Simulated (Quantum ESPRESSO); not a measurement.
## Os: density-of-states run (part 1 of 2)

- system: Os (P-1, 1 atom in the cell)
- method: Kohn-Sham DFT of a periodic cell, LDA with rVV10, DFT+U, PseudoDojo 0.4.1 SR LDA standard, no spin polarisation (Quantum ESPRESSO 7.5)

The structure derives from an entry of the Crystallography Open Database.

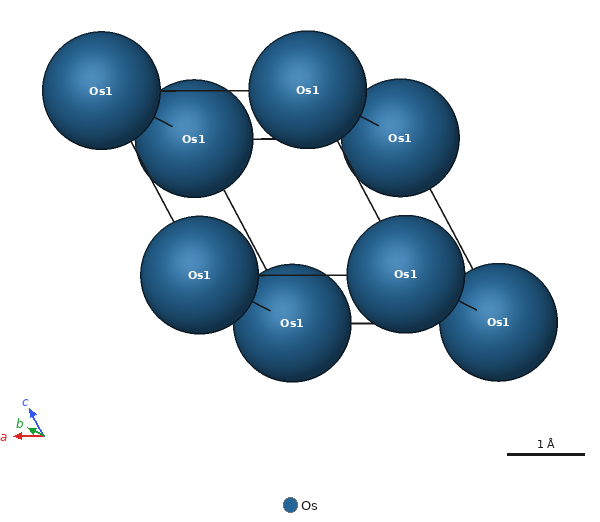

*The structure (spheres-only view of the reduced cell, seen at an oblique angle; atoms are numbered from 1 in the order of the input).*

### Input file
```
&CONTROL
  calculation = 'scf'
  prefix = 'pwscf'
  outdir = './tmp'
  pseudo_dir = './pseudo'
  tprnfor = .true.
  tstress = .true.
  disk_io = 'low'
/
&SYSTEM
  ibrav = 0
  nat = 1
  ntyp = 1
  ecutwfc = 74
  nbnd = 17
  input_dft = 'sla+pw+nogx+nogc+vv10'
  occupations = 'smearing'
  smearing = 'mv'
  degauss = 0.00367493
  starting_ns_eigenvalue(1,1,1) = 0.295
  starting_ns_eigenvalue(2,1,1) = 0.4
  starting_ns_eigenvalue(3,1,1) = 0.624
  starting_ns_eigenvalue(4,1,1) = 0.766
  starting_ns_eigenvalue(5,1,1) = 0.809
  nosym = .true.
/
&ELECTRONS
  conv_thr = 2d-10
  electron_maxstep = 120
  mixing_beta = 0.3
/
ATOMIC_SPECIES
Os   190.2300 Os.upf
CELL_PARAMETERS angstrom
  -0.0528680000    1.9726330000    1.9284260000
   1.9402320000   -0.0268800000    1.9024380000
   1.9186050000    1.9250180000   -0.0052530000
ATOMIC_POSITIONS crystal
Os     0.0126280000    0.0236170000   -0.0350050000
K_POINTS automatic
10 10 10 0 0 0
HUBBARD {ortho-atomic}
U Os-5d 4.0
```

### File nscf.in
```
&CONTROL
  calculation = 'nscf'
  prefix = 'pwscf'
  outdir = './tmp'
  pseudo_dir = './pseudo'
  disk_io = 'low'
/
&SYSTEM
  ibrav = 0
  nat = 1
  ntyp = 1
  ecutwfc = 74
  nbnd = 17
  input_dft = 'sla+pw+nogx+nogc+vv10'
  occupations = 'tetrahedra_opt'
  starting_ns_eigenvalue(1,1,1) = 0.295
  starting_ns_eigenvalue(2,1,1) = 0.4
  starting_ns_eigenvalue(3,1,1) = 0.624
  starting_ns_eigenvalue(4,1,1) = 0.766
  starting_ns_eigenvalue(5,1,1) = 0.809
  nosym = .true.
/
&ELECTRONS
  conv_thr = 1d-08
  electron_maxstep = 120
  mixing_beta = 0.3
/
ATOMIC_SPECIES
Os   190.2300 Os.upf
CELL_PARAMETERS angstrom
  -0.0528680000    1.9726330000    1.9284260000
   1.9402320000   -0.0268800000    1.9024380000
   1.9186050000    1.9250180000   -0.0052530000
ATOMIC_POSITIONS crystal
Os     0.0126280000    0.0236170000   -0.0350050000
K_POINTS automatic
15 15 15 0 0 0
HUBBARD {ortho-atomic}
U Os-5d 4.0
```

### File dos.in
```
&DOS
  prefix = 'pwscf'
  outdir = './tmp'
  fildos = 'dos.dat'
  Emin = 9
  Emax = 34
  DeltaE = 0.05
/
```

Command:
```bash
OMP_NUM_THREADS=1 pw.x -in pw.in > pw.out
OMP_NUM_THREADS=1 pw.x -in nscf.in > nscf.out
OMP_NUM_THREADS=1 dos.x -in dos.in > dos.out
```

### The program's output
```
This program is part of the open-source Quantum ESPRESSO suite
     for quantum simulation of materials; please cite
         "P. Giannozzi et al., J. Phys.:Condens. Matter 21 395502 (2009);
         "P. Giannozzi et al., J. Phys.:Condens. Matter 29 465901 (2017);
         "P. Giannozzi et al., J. Chem. Phys. 152 154105 (2020);
          URL
     in publications or presentations arising from this work. More details at

     IMPORTANT: XC functional enforced from input :
     Exchange-correlation= SLA+PW+NOGX+NOGC+VV10
                           (   1   4   0   0  26   0   0)
     Any further DFT definition will be discarded
     Please, verify this is what you really want

     G-vector sticks info
     --------------------
     sticks:   dense  smooth     PW     G-vecs:    dense   smooth      PW
     Sum         557     557    187                 8549     8549    1639

     Using Slab Decomposition

     bravais-lattice index     =            0
     lattice parameter (alat)  =       5.2140  a.u.
     unit-cell volume          =      99.3083 (a.u.)^3
     number of atoms/cell      =            1
     number of atomic types    =            1
     number of electrons       =        16.00
     number of Kohn-Sham states=           17
     kinetic-energy cutoff     =      74.0000  Ry
     charge density cutoff     =     296.0000  Ry
     scf convergence threshold =      2.0E-10
     mixing beta               =       0.3000
     number of iterations used =            8  plain     mixing
     Exchange-correlation= SLA+PW+NOGX+NOGC+VV10
                           (   1   4   0   0  26   0   0)
     Hubbard projectors: ortho-atomic
     Hubbard parameters of DFT+U (Dudarev formulation) in eV:
     U(Os-5d) =  4.0000

     Internal variables: lda_plus_u =T, lda_plus_u_kind = 0

     Internal variables: orbital_resolved =F, hub_pot_fix =F, apply_U = F

     celldm(1)=   5.214036  celldm(2)=   0.000000  celldm(3)=   0.000000
     celldm(4)=   0.000000  celldm(5)=   0.000000  celldm(6)=   0.000000

     crystal axes: (cart. coord. in units of alat)
               a(1) = (  -0.019161   0.714943   0.698921 )
               a(2) = (   0.703199  -0.009742   0.689502 )
               a(3) = (   0.695361   0.697685  -0.001904 )

     reciprocal axes: (cart. coord. in units 2 pi/alat)
               b(1) = ( -0.686618  0.686268  0.709955 )
               b(2) = (  0.697967 -0.693653  0.728689 )
               b(3) = (  0.713347  0.720383 -0.717340 )

     PseudoPot. # 1 for Os read from file:
     Os.upf
     Pseudo is Norm-conserving + core correction, Zval = 16.0
     Generated using ONCVPSP code by D. R. Hamann
     Using radial grid of 1312 points,  8 beta functions with:
                l(1) =   0
                l(2) =   0
                l(3) =   1
                l(4) =   1
                l(5) =   2
                l(6) =   2
                l(7) =   3
                l(8) =   3

     atomic species   valence    mass     pseudopotential
     Os               16.00   190.23000     Os( 1.00)

     No symmetry found

   Cartesian axes

     site n.     atom                  positions (alat units)
         1        Os     tau(   1) = (  -0.0079756  -0.0156243   0.0251766  )

     number of k points=   504  Marzari-Vanderbilt smearing, width (Ry)=  0.0037

     Number of k-points >= 100: set verbosity='high' to print them.

     Dense  grid:     8549 G-vectors     FFT dimensions: (  30,  30,  30)

     Initial potential from superposition of free atoms

     starting charge      15.9998, renormalised to      16.0000

Carrying out rVV10 run using the following parameters:
Nqs =      20    Nr_points =    1024   r_max =   100.000
b_value =  6.30000    beta =  0.00901
     q_mesh =  0.00010000  0.00030000  0.00058939  0.00100810
               0.00161396  0.00249058  0.00375900  0.00559430
               0.00824984  0.01209221  0.01765183  0.02569619
               0.03733578  0.05417739  0.07854596  0.11380545
               0.16482331  0.23864234  0.34545298  0.50000000

Gradients computed in Reciprocal space

     STARTING HUBBARD OCCUPATIONS:

     =================== HUBBARD OCCUPATIONS ===================
     ------------------------ ATOM    1 ------------------------
     Tr[ns(  1)] =   6.00000
     eigenvalues:
       0.600  0.600  0.600  0.600  0.600
     eigenvectors (columns):
       1.000  0.000  0.000  0.000  0.000
       0.000  1.000  0.000  0.000  0.000
       0.000  0.000  1.000  0.000  0.000
       0.000  0.000  0.000  1.000  0.000
       0.000  0.000  0.000  0.000  1.000
     occupation matrix ns (before diag.):
       0.600  0.000  0.000  0.000  0.000
       0.000  0.600  0.000  0.000  0.000
       0.000  0.000  0.600  0.000  0.000
       0.000  0.000  0.000  0.600  0.000
       0.000  0.000  0.000  0.000  0.600

     Number of occupied Hubbard levels =    6.0000

     Atomic wfc used for Hubbard projectors are orthogonalized

     Starting wfcs are   10 randomized atomic wfcs +    7 random wfcs

     Self-consistent Calculation

     iteration #  1     ecut=    74.00 Ry     beta= 0.30
     Davidson diagonalization with overlap
     ethr =  1.00E-02,  avg # of iterations =  5.7

     =================== HUBBARD OCCUPATIONS ===================
     ------------------------ ATOM    1 ------------------------
     Tr[ns(  1)] =   6.82896
     eigenvalues:
       0.664  0.669  0.675  0.698  0.708
     eigenvectors (columns):
       0.215 -0.008  0.026 -0.971 -0.103
       0.071 -0.651 -0.755 -0.002  0.025
      -0.142 -0.755  0.639 -0.011  0.029
      -0.017 -0.038 -0.002  0.102 -0.994
       0.963 -0.062  0.145  0.217  0.008
     occupation matrix ns (before diag.):
       0.697 -0.000  0.000  0.001 -0.007
      -0.000  0.673 -0.003 -0.001 -0.001
       0.000 -0.003  0.672 -0.001  0.001
       0.001 -0.001 -0.001  0.708  0.000
      -0.007 -0.001  0.001  0.000  0.666

     Number of occupied Hubbard levels =    6.8290

     WARNING!!! Modifying starting ns matrices according to input values

     =================== HUBBARD OCCUPATIONS ===================
     ------------------------ ATOM    1 ------------------------
     Tr[ns(  1)] =   5.78800
     eigenvalues:
       0.295  0.400  0.624  0.766  0.809
     eigenvectors (columns):
       0.215 -0.008  0.026 -0.971 -0.103
       0.071 -0.651 -0.755 -0.002  0.025
      -0.142 -0.755  0.639 -0.011  0.029
      -0.017 -0.038 -0.002  0.102 -0.994
       0.963 -0.062  0.145  0.217  0.008
     occupation matrix ns (before diag.):
       0.745 -0.006  0.010  0.006 -0.098
      -0.006  0.527 -0.107 -0.010 -0.032
       0.010 -0.107  0.490 -0.013  0.034
       0.006 -0.010 -0.013  0.808  0.007
      -0.098 -0.032  0.034  0.007  0.324

     Number of occupied Hubbard levels =    5.7880

     Threshold (ethr) on eigenvalues was too large:
     Diagonalizing with lowered threshold

     Davidson diagonalization with overlap
     ethr =  2.01E-04,  avg # of iterations =  1.6

     total energy              =    -202.07825974 Ry
     estimated scf accuracy    <       0.09865078 Ry

     iteration #  2     ecut=    74.00 Ry     beta= 0.30
     Davidson diagonalization with overlap
     ethr =  6.17E-04,  avg # of iterations =  1.0

     total energy              =    -202.10265807 Ry
     estimated scf accuracy    <       0.02360962 Ry

     iteration #  3     ecut=    74.00 Ry     beta= 0.30
     Davidson diagonalization with overlap
     ethr =  1.48E-04,  avg # of iterations =  1.0

     total energy              =    -202.10981439 Ry
     estimated scf accuracy    <       0.00747973 Ry

     iteration #  4     ecut=    74.00 Ry     beta= 0.30
     Davidson diagonalization with overlap
     ethr =  4.67E-05,  avg # of iterations =  1.1

     total energy              =    -202.11272345 Ry
     estimated scf accuracy    <       0.00274349 Ry

     iteration #  5     ecut=    74.00 Ry     beta= 0.30
     Davidson diagonalization with overlap
     ethr =  1.71E-05,  avg # of iterations =  1.1

     total energy              =    -202.11351505 Ry
     estimated scf accuracy    <       0.00060660 Ry

     iteration #  6     ecut=    74.00 Ry     beta= 0.30
     Davidson diagonalization with overlap
     ethr =  3.79E-06,  avg # of iterations =  1.2

     total energy              =    -202.11370391 Ry
     estimated scf accuracy    <       0.00035636 Ry

     iteration #  7     ecut=    74.00 Ry     beta= 0.30
     Davidson diagonalization with overlap
     ethr =  2.23E-06,  avg # of iterations =  1.0

     total energy              =    -202.11381293 Ry
     estimated scf accuracy    <       0.00015292 Ry

     iteration #  8     ecut=    74.00 Ry     beta= 0.30
     Davidson diagonalization with overlap
     ethr =  9.56E-07,  avg # of iterations =  1.0

     total energy              =    -202.11386485 Ry
     estimated scf accuracy    <       0.00006984 Ry

     iteration #  9     ecut=    74.00 Ry     beta= 0.30
     Davidson diagonalization with overlap
     ethr =  4.37E-07,  avg # of iterations =  1.0

     total energy              =    -202.11388635 Ry
     estimated scf accuracy    <       0.00003525 Ry

     iteration # 10     ecut=    74.00 Ry     beta= 0.30
     Davidson diagonalization with overlap
     ethr =  2.20E-07,  avg # of iterations =  1.0

     total energy              =    -202.11390912 Ry
     estimated scf accuracy    <       0.00000196 Ry

     iteration # 11     ecut=    74.00 Ry     beta= 0.30
     Davidson diagonalization with overlap
     ethr =  1.22E-08,  avg # of iterations =  1.0

     total energy              =    -202.11391067 Ry
     estimated scf accuracy    <       0.00000014 Ry

     iteration # 12     ecut=    74.00 Ry     beta= 0.30
     Davidson diagonalization with overlap
     ethr =  8.67E-10,  avg # of iterations =  1.0

     total energy              =    -202.11391067 Ry
     estimated scf accuracy    <       0.00000004 Ry

     iteration # 13     ecut=    74.00 Ry     beta= 0.30
     Davidson diagonalization with overlap
     ethr =  2.38E-10,  avg # of iterations =  1.3

     total energy              =    -202.11391075 Ry
     estimated scf accuracy    <       0.00000001 Ry

     iteration # 14     ecut=    74.00 Ry     beta= 0.30
     Davidson diagonalization with overlap
     ethr =  8.93E-11,  avg # of iterations =  1.0

     total energy              =    -202.11391075 Ry
     estimated scf accuracy    <          3.4E-09 Ry

     iteration # 15     ecut=    74.00 Ry     beta= 0.30
     Davidson diagonalization with overlap
     ethr =  2.12E-11,  avg # of iterations =  1.0
```

The Quantum ESPRESSO run behind this needed 6.6 min (wall time) on one thread of Arm Neoverse V2. The host was shared with other jobs, which can slow a run.
